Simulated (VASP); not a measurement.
## Run report: Si, single-point calculation (part 4 of 4)

Continued. System: Si (defect cell, 23 atoms in the cell). Method: Kohn-Sham DFT of a periodic cell, PBEsol, VASP PAW PBE potentials, recommended, spin-polarised (VASP 6.6.1); cutoff 350 eV, 2×3×3 k-mesh, Gaussian smearing of 0.03 eV, collinear spins. The structure derives from an entry of the Crystallography Open Database.

Geometry of the input (Å; fractional positions):
```
0.0000  8.1555  8.1555
5.4370  0.0000  5.4370
5.4370  5.4370  0.0000
Si -0.0000  0.0000  0.5000
Si -0.0000  0.5000  0.0000
Si -0.0000  0.5000  0.5000
Si 0.3333  0.0000  -0.0000
Si 0.3333  0.0000  0.5000
Si 0.3333  0.5000  0.0000
Si 0.3333  0.5000  0.5000
Si 0.6667  -0.0000  0.0000
Si 0.6667  -0.0000  0.5000
Si 0.6667  0.5000  0.0000
Si 0.6667  0.5000  0.5000
Si 0.0833  0.1250  0.1250
Si 0.0833  0.1250  0.6250
Si 0.0833  0.6250  0.1250
Si 0.0833  0.6250  0.6250
Si 0.4167  0.1250  0.1250
Si 0.4167  0.1250  0.6250
Si 0.4167  0.6250  0.1250
Si 0.4167  0.6250  0.6250
Si 0.7500  0.1250  0.1250
Si 0.7500  0.1250  0.6250
Si 0.7500  0.6250  0.1250
Si 0.7500  0.6250  0.6250
```

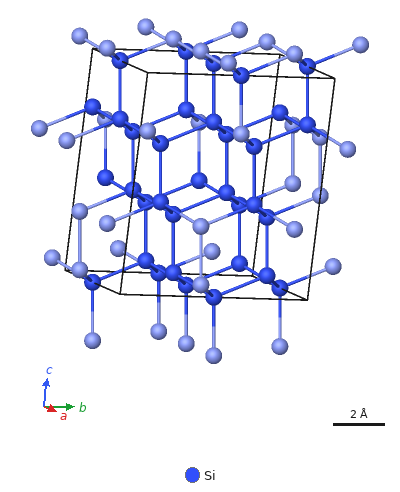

*The input geometry (ball-and-stick view of the reduced cell, seen slightly off an axis; neighbours outside the cell are drawn fainter). An atom can appear more than once, as a periodic image.*

**POSCAR**
```
Si
1.0
    0.0000000000      8.1555000000      8.1555000000
    5.4370000000      0.0000000000      5.4370000000
    5.4370000000      5.4370000000      0.0000000000
Si
23
Direct
    0.0000000000      0.0000000000      0.5000000000
    0.0000000000      0.5000000000      0.0000000000
    0.0000000000      0.5000000000      0.5000000000
    0.3333330000      0.0000000000      0.0000000000
    0.3333330000      0.0000000000      0.5000000000
    0.3333330000      0.5000000000      0.0000000000
    0.3333330000      0.5000000000      0.5000000000
    0.6666670000      0.0000000000      0.0000000000
    0.6666670000      0.0000000000      0.5000000000
    0.6666670000      0.5000000000      0.0000000000
    0.6666670000      0.5000000000      0.5000000000
    0.0833333333      0.1250000000      0.1250000000
    0.0833333333      0.1250000000      0.6250000000
    0.0833333333      0.6250000000      0.1250000000
    0.0833333333      0.6250000000      0.6250000000
    0.4166663333      0.1250000000      0.1250000000
    0.4166663333      0.1250000000      0.6250000000
    0.4166663333      0.6250000000      0.1250000000
    0.4166663333      0.6250000000      0.6250000000
    0.7500003333      0.1250000000      0.1250000000
    0.7500003333      0.1250000000      0.6250000000
    0.7500003333      0.6250000000      0.1250000000
    0.7500003333      0.6250000000      0.6250000000
```

Launch command:
```bash
cat potpaw_PBE.64/Si/POTCAR > POTCAR
mpirun -np 4 vasp_std > vasp.out
```

**Summary**

| quantity | value |
| --- | --- |
| outcome | converged |
| electrons treated | 91 |
| free energy | −133.8675 eV |
| gap on the k-point mesh | none (metallic) |
| net moment of the cell | 0.15 μB |
| pressure | −4.27 GPa |
| largest force (length of the vector) | 0.557 eV/Å |
| hardware | 4 threads of Intel Xeon (Granite Rapids), 96 GiB of memory available, shared host |
| wall time | 67 s (CPU time 4.1 min) |
| peak memory | 0.58 GiB |

**Remarks**

The cell is charged and computed with a neutralising background, so its energy and pressure depend on the cell and aren't those of a real crystal.
